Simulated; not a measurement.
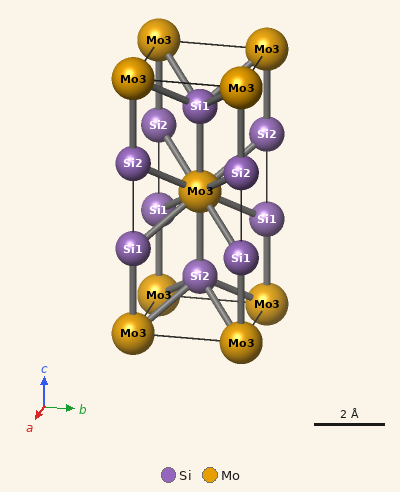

Fig. 1: The structure (ball-and-stick view of the cell 2 times as large as that of the calculation, set on its symmetry axes, seen at an oblique angle; atoms are numbered from 1 in the order of the input).

# MoSi$_{2}$: a changed input and its effect

System: MoSi$_{2}$ (I4/mmm, 3 atoms in the cell).
Method of the first run: DFT PBE, scalar-relativistic, plane waves, PAW, no spin polarisation.

The structure derives from an entry of the Crystallography Open Database. Text and figures count atoms from 1; the logs count them from 0 in places.

## Input file, the first run
```yaml
crystal:
  lattice:
    - [-1.6, 1.6, 3.9305]
    - [1.6, -1.6, 3.9305]
    - [1.6, 1.6, -3.9305]
  atoms:
    - { symbol: Si, position: [0.333, 0.333, 0.0] }
    - { symbol: Si, position: [0.667, 0.667, 0.0] }
    - { symbol: Mo, position: [0.0, 0.0, 0.0] }
basis:
  ecutwfc: 420
kpoints:
  mp_grid: { grid: [8, 8, 8] }
hamiltonian:
  xc: pbe
scf:
  occupations: { method: gaussian, width: 0.1 }
output:
  forces: true
  stress: true
  eigenvalues: true
```

Command:
```bash
dft run input.yaml --threads 1 --pin off --max-ram 2560MiB --backend cpu --events-out ev --progress --plain --runs-dir out
```

Hardware: 1 thread of Arm Neoverse V2, 112 GiB of memory available, shared host.

## Output, shortened to warnings, some set-up lines, iterations and results (the first run)
```
Basis set: ecut = 420 eV, 769 PW (Γ), FFT grids on a1+a3, a2+a3, a3, exchange–correlation on 48×48×64 points (8 copies of the dense FFT grid, shifted against one another)
Symmetry: 16 space group operations
k-points: 59 of 512
Initial density: superposition of atomic densities (neutral atoms: chi_scale 0, normalization atom), corrected by the library's trained network
[...]
SCF iter   1: F=—  HF=-6229.120403 eV  |F-HF|=—  |Δ(HF+E_count)|=         —  Δρ=4.24e-3  dr2=6.63e-3  ethr=1.77e-3  ⟨swp⟩=5.0  Hψ=4957  notcnv=0
SCF iter   2: F=—  HF=-6229.119164 eV  |F-HF|=—  |Δ(HF+E_count)|=   1.24e-3  Δρ=1.69e-3  dr2=3.91e-4  ethr=3.01e-5  ⟨swp⟩=2.3  Hψ=1875  notcnv=0
SCF iter   3: F=—  HF=-6229.119291 eV  |F-HF|=—  |Δ(HF+E_count)|=   1.26e-4  Δρ=6.50e-4  dr2=4.65e-5  ethr=1.78e-6  ⟨swp⟩=2.0  Hψ=1189  notcnv=0
SCF iter   4: F=—  HF=-6229.119315 eV  |F-HF|=—  |Δ(HF+E_count)|=   2.41e-5  Δρ=9.02e-5  dr2=8.17e-7  ethr=2.11e-7  ⟨swp⟩=2.0  Hψ=1386  notcnv=0
SCF iter   5: F=-6229.119316 eV  HF=-6229.119316 eV  |F-HF|=5.14e-9  |Δ(HF+E_count)|=   8.97e-7  Δρ=6.99e-6  dr2=1.30e-8  ethr=3.72e-9  ⟨swp⟩=2.0  Hψ=1531  notcnv=0
SCF iter   6: F=-6229.119316 eV  HF=-6229.119316 eV  |F-HF|=2.22e-10  |Δ(HF+E_count)|=   1.67e-9  Δρ=1.83e-6  dr2=3.46e-10  ethr=5.89e-11  ⟨swp⟩=2.2  Hψ=2914  notcnv=0
SCF 1 converged in 6 iterations: F = -6229.119316 eV  dr2 = 3.46e-10
SCF converged after 6 iterations
Free energy (F): -6229.119316 eV
Harris-Foulkes:  -6229.119316 eV  (|F-HF|=2.22e-10)
Internal energy: -6229.118443 eV  (E = F + TS)
E sigma→0 (E₀):  -6229.118879 eV
Entropy (-TS):   -0.000873 eV (-0.291 meV/atom)
Fermi energy:    15.901223 eV
--- Per-component energies (eV) ---
  E_band       = -46.565977
  E_kinetic    = 531.247475
  E_local      = -1147.782164  (includes V_loc(G=0)·N_el)
  E_nonlocal   = 192.663776
  E_hartree    = 427.544938
  E_xc         = -298.473692
  E_vxc        = -328.824875  (∫ρ·V_xc dr)
  E_paw        = -4226.796699  (= ΣΔE_a)
  E_vpaw       = -148.960420  (= ΣTr[D̂ρ^β])
  E_aug_tail   = 0.000041  (compensation charges beyond the density's cutoff)
  E_ewald      = -1707.522119
  E_smearing   = -0.000873  (= −TS)
  E_closure    = 0.000000  (closes the sum)
  Σ components = -6229.119316   (vs F -6229.119316, Δ=0.00e0)
--- Forces (eV/Å), atoms counted from 1 ---
  atom   1  Si     0.00000000    -0.00000000     0.31781013
  atom   2  Si    -0.00000000    -0.00000000    -0.31781013
  atom   3  Mo     0.00000000    -0.00000000     0.00000000
  max |Σ_I F_I| component: 4.86e-17 eV/Å
--- Stress (GPa, compression-positive) ---
        2.740595       0.000000       0.000000
        0.000000       2.740595       0.000000
       -0.000000       0.000000       1.184383
  P = ⅓ Tr σ = 2.2219 GPa (22.219 kbar)
```

The second run used a changed input.

## The two runs side by side

```tsv
quantity	the first run	the second run
outcome	converged	converged
free energy per atom (eV)	−2076.3731	−2076.3725
gap on the mesh (eV)	0.00	0.00
pressure (GPa)	2.22	2.23
largest force (eV/Å)	0.318	0.284
SCF iterations	6	6
irreducible k-points	59	480
plane waves at Γ	769	769
wall time (shared host)	1.8 s	16 s
```

Which change of the input explains these differences?

The change (lines with − go, lines with + come):
```diff
-  mp_grid: { grid: [8, 8, 8] }
+  mp_grid: { grid: [18, 18, 18] }
+  populations: true
```

The free energy of the second run is 0.6 meV per atom higher, which measures how much it depends on this numerical setting. The largest force goes from 0.318 to 0.284 eV/Å. The number of SCF iterations is the same. The irreducible k-points go from 59 to 480.

## Output, shortened to warnings, some set-up lines, iterations and results (the second run)
```
Basis set: ecut = 420 eV, 769 PW (Γ), FFT grids on a1+a3, a2+a3, a3, exchange–correlation on 48×48×64 points (8 copies of the dense FFT grid, shifted against one another)
Symmetry: 16 space group operations
k-points: 480 of 5832
Initial density: superposition of atomic densities (neutral atoms: chi_scale 0, normalization atom), corrected by the library's trained network
[...]
SCF iter   1: F=—  HF=-6229.119360 eV  |F-HF|=—  |Δ(HF+E_count)|=         —  Δρ=4.76e-3  dr2=8.56e-3  ethr=1.77e-3  ⟨swp⟩=5.1  Hψ=40924  notcnv=0
SCF iter   2: F=—  HF=-6229.118174 eV  |F-HF|=—  |Δ(HF+E_count)|=   1.19e-3  Δρ=2.55e-3  dr2=2.49e-3  ethr=3.89e-5  ⟨swp⟩=1.1  Hψ=11106  notcnv=0
SCF iter   3: F=—  HF=-6229.117679 eV  |F-HF|=—  |Δ(HF+E_count)|=   4.94e-4  Δρ=4.92e-4  dr2=1.86e-4  ethr=1.13e-5  ⟨swp⟩=2.6  Hψ=12116  notcnv=0
SCF iter   4: F=—  HF=-6229.117640 eV  |F-HF|=—  |Δ(HF+E_count)|=   3.89e-5  Δρ=1.49e-4  dr2=6.88e-6  ethr=8.47e-7  ⟨swp⟩=2.2  Hψ=9421  notcnv=0
SCF iter   5: F=—  HF=-6229.117629 eV  |F-HF|=—  |Δ(HF+E_count)|=   1.12e-5  Δρ=2.59e-5  dr2=2.86e-7  ethr=3.13e-8  ⟨swp⟩=2.1  Hψ=10234  notcnv=0
SCF iter   6: F=-6229.117629 eV  HF=-6229.117629 eV  |F-HF|=2.58e-9  |Δ(HF+E_count)|=   1.97e-8  Δρ=4.51e-6  dr2=6.84e-9  ethr=4.55e-10  ⟨swp⟩=5.0  Hψ=30743  notcnv=0
SCF 1 converged in 6 iterations: F = -6229.117629 eV  dr2 = 6.84e-9
SCF converged after 6 iterations
Free energy (F): -6229.117629 eV
Harris-Foulkes:  -6229.117629 eV  (|F-HF|=2.58e-9)
Internal energy: -6229.116536 eV  (E = F + TS)
E sigma→0 (E₀):  -6229.117083 eV
Entropy (-TS):   -0.001093 eV (-0.364 meV/atom)
Fermi energy:    15.984123 eV
--- Per-component energies (eV) ---
  E_band       = -46.627478
  E_kinetic    = 531.231523
  E_local      = -1147.704382  (includes V_loc(G=0)·N_el)
  E_nonlocal   = 192.662220
  E_hartree    = 427.481480
  E_xc         = -298.470922
  E_vxc        = -328.821162  (∫ρ·V_xc dr)
  E_paw        = -4226.794378  (= ΣΔE_a)
  E_vpaw       = -148.956329  (= ΣTr[D̂ρ^β])
  E_aug_tail   = 0.000041  (compensation charges beyond the density's cutoff)
  E_ewald      = -1707.522119
  E_smearing   = -0.001093  (= −TS)
  E_closure    = 0.000000  (closes the sum)
  Σ components = -6229.117629   (vs F -6229.117629, Δ=0.00e0)
--- Forces (eV/Å), atoms counted from 1 ---
  atom   1  Si     0.00000000    -0.00000000     0.28423798
  atom   2  Si    -0.00000000     0.00000000    -0.28423798
  atom   3  Mo     0.00000000     0.00000000     0.00000000
  max |Σ_I F_I| component: 4.69e-29 eV/Å
--- Stress (GPa, compression-positive) ---
        2.644248      -0.000000       0.000000
       -0.000000       2.644248       0.000000
        0.000000       0.000000       1.411405
  P = ⅓ Tr σ = 2.2333 GPa (22.333 kbar)
--- Löwdin populations: 3 sites ---
  site symbol       q [e]
     0     Si      3.8601
     1     Si      3.8601
     2     Mo     14.0704
  spilling = 0.009516 (of n_electrons = 22.000000)
```
